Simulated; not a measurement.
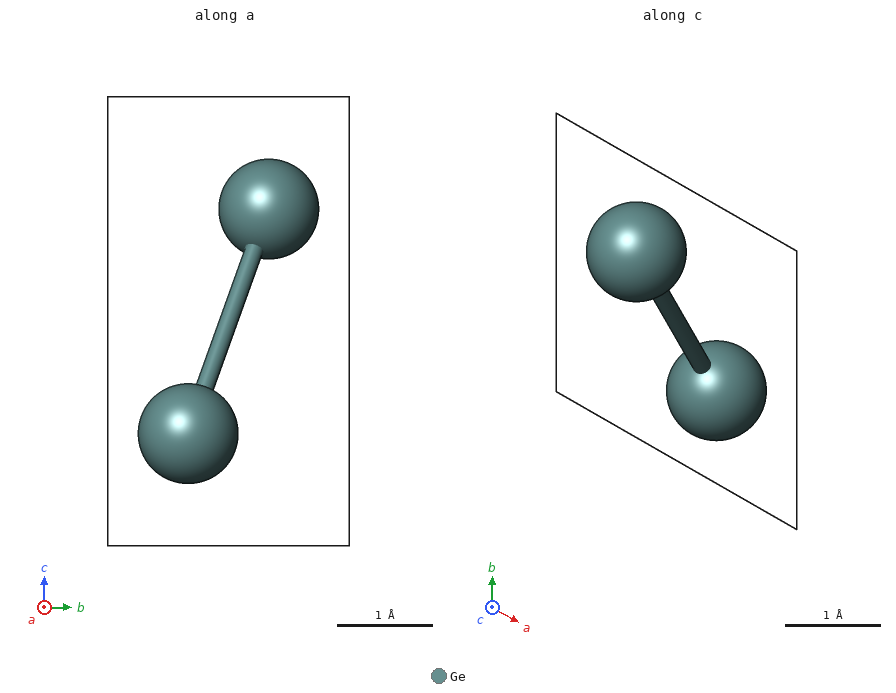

Ball-and-stick model, viewed along the a axis and along the c axis. The parallelepiped is the unit cell.

Ge, a = 2.92 Å, b = 2.93 Å, c = 4.73 Å, α = 90.00°, β = 90.00°, γ = 119.83°.

The numbers come from DFT PBEsol, scalar-relativistic, plane waves, PAW, using a plane-wave cutoff of 420 eV, k-points about 0.14 Å⁻¹ apart, Gaussian smearing of 0.15 eV, no spin polarisation.

What is the band gap, if any?

Answer. No gap: in this calculation bands cross the Fermi level.

What is the pressure at this volume?

Answer. The computed pressure is 3.7 GPa (compressed: it would expand).

The structure comes from a structure listed in the Materials Project. The cell was then strained or its atoms displaced on purpose. The program was used for an electronic-structure calculation on it.

Cost: the PBEsol single point behind this (2 atoms in its input) took 33 s on one thread of Intel Xeon at 2.5 GHz (Skylake/Cascade Lake), with a peak memory of 0.56 GiB. The host was shared with other jobs. The program was a development build.
